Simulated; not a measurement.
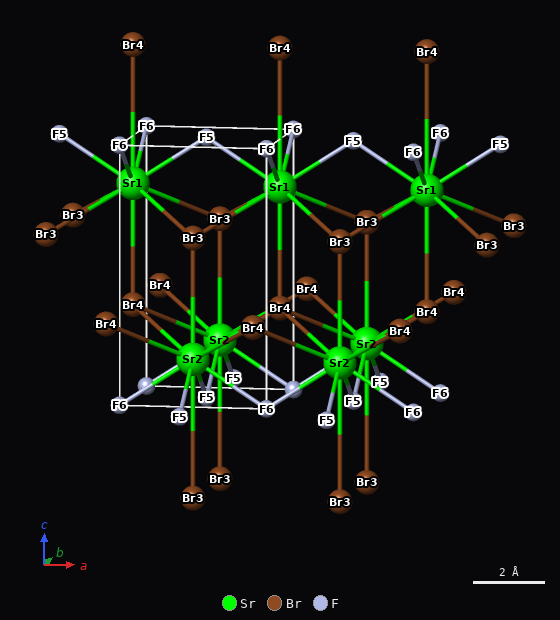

This is a crystal of SrBrF (built on the database structure type) at its r2SCAN-relaxed geometry. A ball-and-stick model of the cell of the calculation, repeated 2 × 1 × 1 with one cell outlined, seen slightly off an axis.

Theory: DFT, r2SCAN, plane waves, PAW. (plane-wave cutoff 500 eV; k-point mesh 6 × 6 × 4; occupations fixed; no spin polarisation)

Change: The cell is strained by −1.6 % along c and none across it (volume −1.6 %). The atoms were relaxed with r2SCAN under that strain, and this is a single point on that geometry.

The input:
```yaml
crystal:
  lattice:
    - [4.2177045445, 0.0, 0.0]
    - [0.0, 4.2177045445, 0.0]
    - [0.0, 0.0, 7.2852006966]
  atoms:
    - { symbol: Sr, position: [0.0, 0.5, 0.8147418837] }
    - { symbol: Sr, position: [0.5, 0.0, 0.1852581163] }
    - { symbol: Br, position: [0.5, 0.0, 0.6486199177] }
    - { symbol: Br, position: [0.0, 0.5, 0.3513800823] }
    - { symbol: F, position: [0.5, 0.5, 0.0] }
    - { symbol: F, position: [0.0, 0.0, 0.0] }
kpoints:
  mp_grid: { grid: [6, 6, 4] }
  band_path:
    path:
      - [0.0, 0.0, 0.0]
      - [0.0, 0.5, 0.0]
      - [0.5, 0.5, 0.0]
      - [0.0, 0.0, 0.5]
      - [0.0, 0.5, 0.5]
      - [0.5, 0.5, 0.5]
    npoints: 1
hamiltonian:
  xc: r2scan
scf:
  occupations: { method: fixed }
  n_extra_bands: 5
output:
  forces: true
  stress: true
  eigenvalues: true
```

Launched with:
```bash
dft run input.yaml --threads 4 --pin off --max-ram 4608MiB --backend cpu --events-out ev --progress --plain --runs-dir out
```

What does the calculation give for the changed structure?

Answer. Some distances before and after: Br–Sr 3.455 → 3.376 Å, Br–Sr 3.952 → 3.910 Å, Br–Sr 3.227 → 3.219 Å, F–Sr 2.509 → 2.504 Å. The space group stays P4/nmm (No. 129). The energy changes by less than 1 meV per atom. The pressure goes from 0.0 to 0.7 GPa. The principal stresses (compression positive) are 0.8 GPa along c and 0.6 GPa across it. The forces stay under 0.01 eV/Å.

The changed structure in the same view:

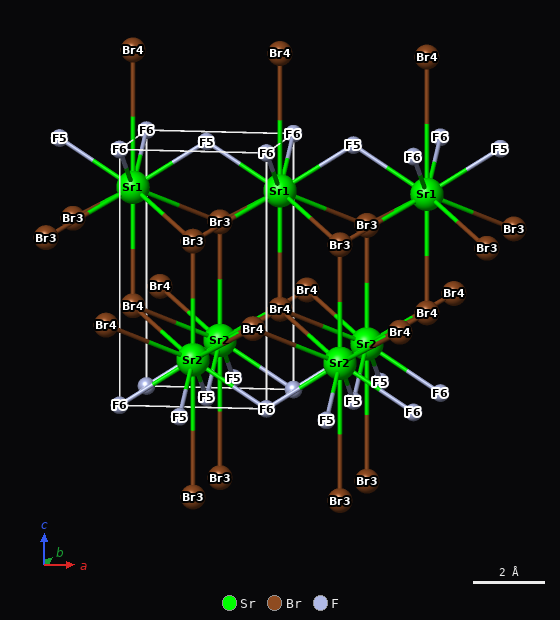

Cost: of two timed runs behind this (r2SCAN single point; inputs of 6 atoms), the shorter took 6.3 s of wall time and the longer 7.4 s, on 4 threads of Arm Neoverse V1. The hosts were shared with other jobs. The program was a development build.
